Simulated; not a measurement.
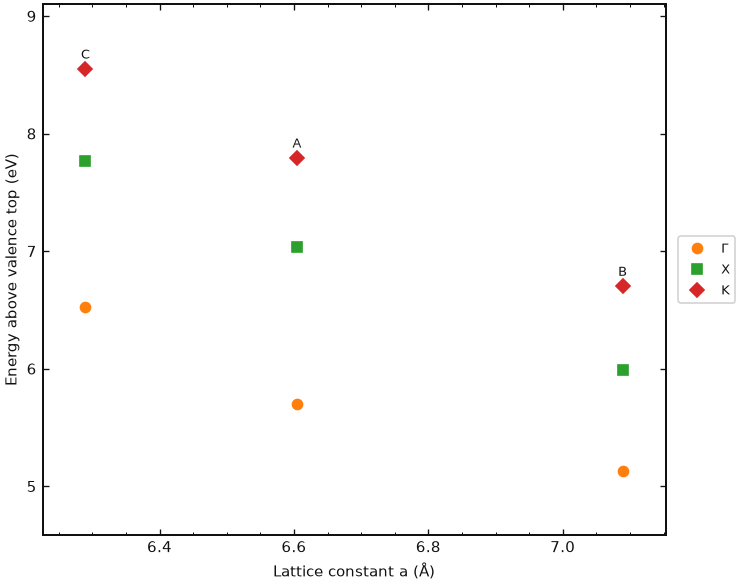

Lowest conduction level at each named k point, counted from the valence-band top at Γ, for three rocksalt crystals against the lattice constant, each in a cell relaxed with r2SCAN. All by the program with r2SCANh, without spin-orbit coupling, no moments; potentials: built-in PAW set.

### Which letter is which compound? They are KBr, KCl and KI.

A is KBr; B is KI; C is KCl.

### How does the value at Γ change from Cl to I?

KCl 6.52, KBr 5.70 and KI 5.13 eV: it falls at each step to the heavier element.

### With the valence top at Γ, which of these have their lowest conduction level there too?

KCl, KBr and KI (direct among these points).

| compound | a (Å) | k mesh | Γ (eV) | X (eV) | K (eV) |
| --- | --- | --- | --- | --- | --- |
| KCl | 6.290 | 6×6×6 | 6.52 | 7.77 | 8.55 |
| KBr | 6.604 | 4×4×4 | 5.70 | 7.03 | 7.80 |
| KI | 7.089 | 4×4×4 | 5.13 | 5.99 | 6.71 |

The PAW data sets were made with another functional. Spin-orbit coupling is left out, which matters for I and Br. KBr and KI: the k mesh is thin for exact exchange.

Timing: 3 timed runs behind this (r2SCANh single point; inputs of 2 atoms) took 12 to 61 s of wall time each, on 2 to 4 threads of AMD EPYC 7R13 (Zen 3) or Arm Neoverse V2 (where recorded), plus one NVIDIA H100 GPU for one of the runs. Some hosts were shared, and the program was a development build.
